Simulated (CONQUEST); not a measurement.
# Converge calculation, with input and output: BN

BN (P1, 4 atoms in the cell), computed with Kohn-Sham DFT of a periodic cell, PBE, PseudoDojo NC PBE, no spin polarisation (CONQUEST 1.3).

The structure derives from a Materials Project entry. It belongs to a series of runs on one base structure; here: grid_cutoff = 30.

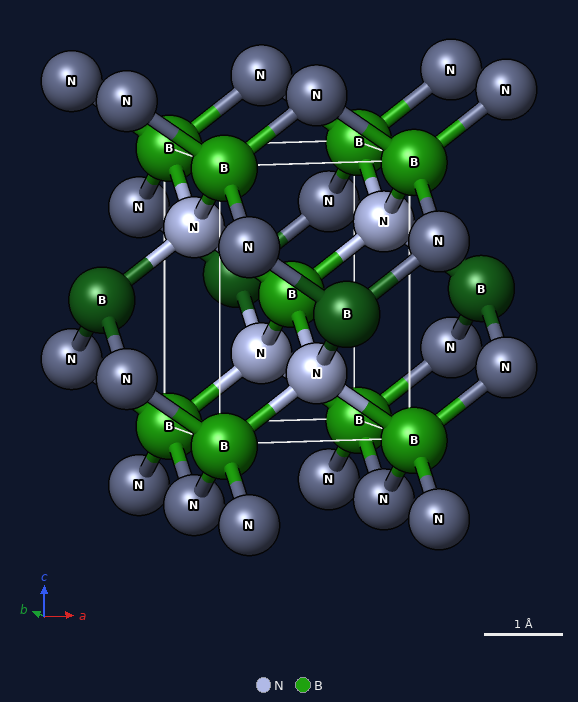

The structure (ball-and-stick view of the cell of the calculation, seen slightly off an axis; neighbours outside the cell are drawn fainter). Near neighbours in the crystal (not all of them lie inside the picture): N has 4 B at 1.53 to 1.61 Å; B has 4 N at 1.53 to 1.61 Å.

The input:
```
IO.Title BN
IO.Coordinates coords.dat
IO.FractionalAtomicCoords T
IO.Iprint 2
IO.Iprint_init 1
General.NumberOfSpecies 2
General.PseudopotentialType hamann
AtomMove.TypeOfRun static
AtomMove.FullStress T
Grid.GridCutoff 30
DM.SolutionMethod diagon
Diag.MPMesh T
Diag.GammaCentred T
Diag.MPMeshX 8
Diag.MPMeshY 8
Diag.MPMeshZ 5
Diag.kT 0.00183747
minE.SCTolerance 1e-6
SC.MaxIters 100
IO.AtomChargeOutput T
%block ChemicalSpeciesLabel
1 14.010 N
2 10.810 B
%endblock
```

Hardware: 1 thread of AMD EPYC (Zen 5), 16 GiB of memory available, shared host.

Launched with:
```bash
OMP_NUM_THREADS=1 Conquest
```

The program's output:
```
Simulation cell dimensions:     4.8452 a0 x     4.8452 a0 x     6.8522 a0

      Atomic coordinates (a0)
         Atom         X         Y         Z  Species
            1    0.0762    2.5088    5.0893        1
            2    2.4988    0.0862    1.6632        1
            3    0.1137    4.8317    6.7985        2
            4    2.5363    2.4091    3.3724        2

         Monkhorst-Pack mesh:   8 x   8 x   5 gamma-centred
        This calculation includes non-local pseudopotentials,
         with a maximum core radius of      6.81425162

    Job title: BN
    Job to be run: static calculation

    Ground state search:
      Support functions represented with PAO basis
      1:1 PAO to SF mapping
      Non-spin-polarised electrons
      Solving for the K matrix using diagonalisation
      Using Fermi-Dirac smearing

    Integration grid size:     12 x   12 x   20

    Integration grid spacing:  0.404 a0 x 0.404 a0 x 0.343 a0

    Number of species:  2
    --------------------------------------------------------
    |   #  mass (au)  Charge (e)  SF Rad (a0)  NSF  Label  |
    --------------------------------------------------------
    |   1     14.010       5.000        6.057    9  N      |
    |   2     10.810       3.000        7.268    9  B      |
    --------------------------------------------------------
          SCF tolerance:                 0.00000100
          SCF iterations:               100

    The functional used will be GGA PBE96

           radial cut-off to be used is taken to be max PAO cut-off radius for this species:    5.483972

           greatest ang. mom. for making density from PAOs:  2

           radial cut-off to be used is taken to be max PAO cut-off radius for this species:    6.814252

           greatest ang. mom. for making density from PAOs:  2
    Minimum blocs/proc is       45. Maximum blocs/proc is       45
    set_atom_dens: In set_atomic_density, electrons :      16.000000000000
 matrix_size & matrix_size_padH =           36          36

    Screened ion int: energy:     -17.774189136101 Ha

    new_SC_potl: Starting.  Tolerance:  0.10000E-05

    PulayMixSC: Starting Pulay mixing, A_up =  0.500 A_dn =  0.500
    PulayMixSC: Spin non-polarised calculation.
          Harris-Foulkes Energy            :       -26.767138008515495 Ha
          (TS=0 as O(N) or entropic contribution is negligible)
          DFT Total Energy                 :       -26.687959678440180 Ha
          Total number of electrons        :        16.000000000000064
    PulayMixSC: Pulay iteration     1 residual:              0.10766E-01
          Harris-Foulkes Energy            :       -26.732526251091496 Ha
          (TS=0 as O(N) or entropic contribution is negligible)
          DFT Total Energy                 :       -26.728934118911795 Ha
          Total number of electrons        :        16.000057671464472
    PulayMixSC: Pulay iteration     2 residual:              0.40464E-02
          Harris-Foulkes Energy            :       -26.730827801776378 Ha
          (TS=0 as O(N) or entropic contribution is negligible)
          DFT Total Energy                 :       -26.730675943003497 Ha
          Total number of electrons        :        16.000074847060450
    PulayMixSC: Pulay iteration     3 residual:              0.17712E-02
          Harris-Foulkes Energy            :       -26.730709422266401 Ha
          (TS=0 as O(N) or entropic contribution is negligible)
          DFT Total Energy                 :       -26.730708123508670 Ha
          Total number of electrons        :        16.000098834238436
    PulayMixSC: Pulay iteration     4 residual:              0.74754E-04
          Harris-Foulkes Energy            :       -26.730708480171984 Ha
          (TS=0 as O(N) or entropic contribution is negligible)
          DFT Total Energy                 :       -26.730708312254791 Ha
          Total number of electrons        :        16.000099445668059
    PulayMixSC: Pulay iteration     5 residual:              0.18565E-04
          Harris-Foulkes Energy            :       -26.730708392404026 Ha
          (TS=0 as O(N) or entropic contribution is negligible)
          DFT Total Energy                 :       -26.730708390309388 Ha
          Total number of electrons        :        16.000099504601973
    PulayMixSC: Pulay iteration     6 residual:              0.17735E-05
          Harris-Foulkes Energy            :       -26.730708391224336 Ha
          (TS=0 as O(N) or entropic contribution is negligible)
          DFT Total Energy                 :       -26.730708391221064 Ha
          Total number of electrons        :        16.000099503323394
    PulayMixSC: Pulay iteration     7 residual:              0.93264E-07
    PulayMixSC: Reached SCF tolerance of  0.93264E-07 after      7 iterations
      | Number of electrons      =        16.000100
      |* band energy as 2Tr[K.H] =        -9.466830567783116 Ha
      |  screened ion-ion energy =       -17.774189136100901 Ha
      |  Ha correction           =        -0.637191627637286 Ha
      |  XC correction           =         1.147502917166171 Ha
      |* Harris-Foulkes energy   =       -26.730708391224336 Ha
      |* DFT total energy        =       -26.730708391221064 Ha
      |  estimated accuracy      =        -0.000000000003272 Ha

    force: Forces on atoms (Ha/a0)
    force:  Atom   X              Y              Z
    force:     1  -0.0000639998  -0.0402978933  -0.0052237155
    force:     2  -0.0000639998  -0.0402978933  -0.0052237155
    force:     3  -0.0106659408   0.0292728602   0.0033213512
    force:     4  -0.0106659408   0.0292728602   0.0033213512

    force: Maximum force :        0.04029789(Ha/a0) on atom         2 in y direction
    force: Force Residual:        0.03628295 Ha/a0
    force: Total stress:        -16.21410748    -0.66345006    -2.04794106 GPa
                            -0.66345006   -17.47563575    -4.78262669
                            -2.04794106    -4.78262669   -16.11939695
    force: Average pressure:     16.60304673 GPa

    force: Finished force
    get_E_and_F: Change in energy during last step of electronic optimisation:  0.11797E-08

    BIBLIOGRAPHY: Please consider citing the following references in the conquest.bib file

    CONQUEST:         Bowler2002pt, Miyazaki2004, Nakata2020
    Basis:            Bowler2019
    DM:               Bowler:2006xr
    Pseudopotentials: Hamann2013, Bowler2019
    XC functional:    Perdew1996
```

File coords.dat:
```
    4.8452022313     0.0000000000     0.0000000000
    0.0000000000     4.8452022313     0.0000000000
    0.0000000000     0.0000000000     6.8521507073
4
  0.0157265000   0.5177985000   0.7427235000 1 T T T
  0.5157265000   0.0177985000   0.2427235000 1 T T T
  0.0234685000   0.9972165000   0.9921715000 2 T T T
  0.5234685000   0.4972165000   0.4921715000 2 T T T
```

Results in brief:

| quantity | value |
| --- | --- |
| outcome | converged |
| space group (tolerance 0.01 Å) | P1 (1) |
| electrons treated | 16 |
| free energy | −727.3796 eV |
| Fermi energy of the self-consistent step | −6.188 eV |
| gap on the k-point mesh | 4.24 eV |
| pressure | 16.60 GPa |
| largest force (length of the vector) | 2.090 eV/Å |
| wall time | 24 s |
| peak memory | 0.11 GiB |

Notes:

Settings noted for this run: grid_cutoff = 30. The settings depart from the standard set-up of this series, which can bear on the numbers. Points of doubt noted for this run: small atomic basis.
